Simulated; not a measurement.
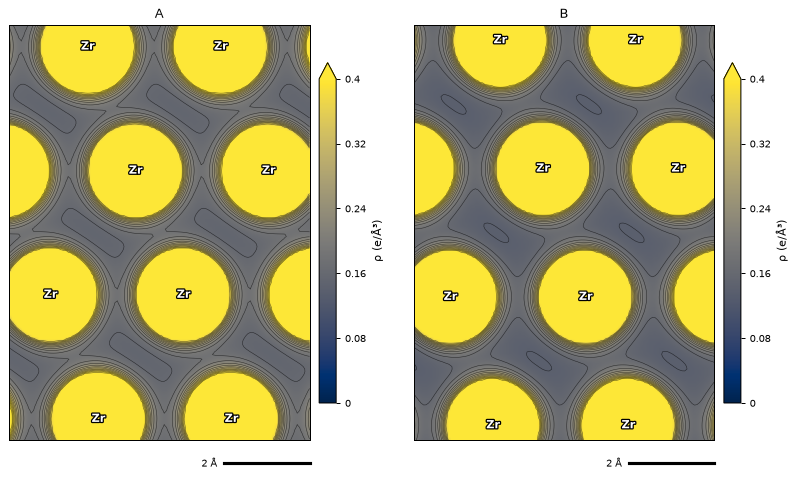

Zr. The valence pseudo-density of two cells that differ in size and shape, on the (001) plane of each (indices in the axes of the calculation cell), at one length scale and on one colour scale: B has 24.2 Å³ an atom and A 23.0.

The calculation used DFT, PBEsol, PAW with the program's default frozen-core files, scalar-relativistic.

Core electrons are frozen (PAW), and the valence fields are smoothed inside the atomic spheres.

The larger cell:

```
Zr
1.0
    -1.81000    1.81000    1.84620
     1.81000   -1.81000    1.84620
     1.81000    1.81000   -1.84620
Zr
1
Direct
  0.00000 0.00000 0.00000
```

The smaller cell: a = 3.104 Å, b = 3.104 Å, c = 3.104 Å, α = 108.66°, β = 108.66°, γ = 111.11°.

> What does the compression do to the bonding and the properties?

From the larger cell to the smaller, the shortest Zr–Zr contact goes from 3.16 to 3.10 Å, and the density at its midpoint from 0.17 to 0.18 e/Å³; the pressure goes from −8 to −4.4 GPa.

Of two timed runs behind this, the shorter took 3.9 s of wall time and the longer 4 s, on one thread of Intel Xeon Platinum 8488C (Sapphire Rapids). The hosts were shared, so the times are rough. The program was a development build.
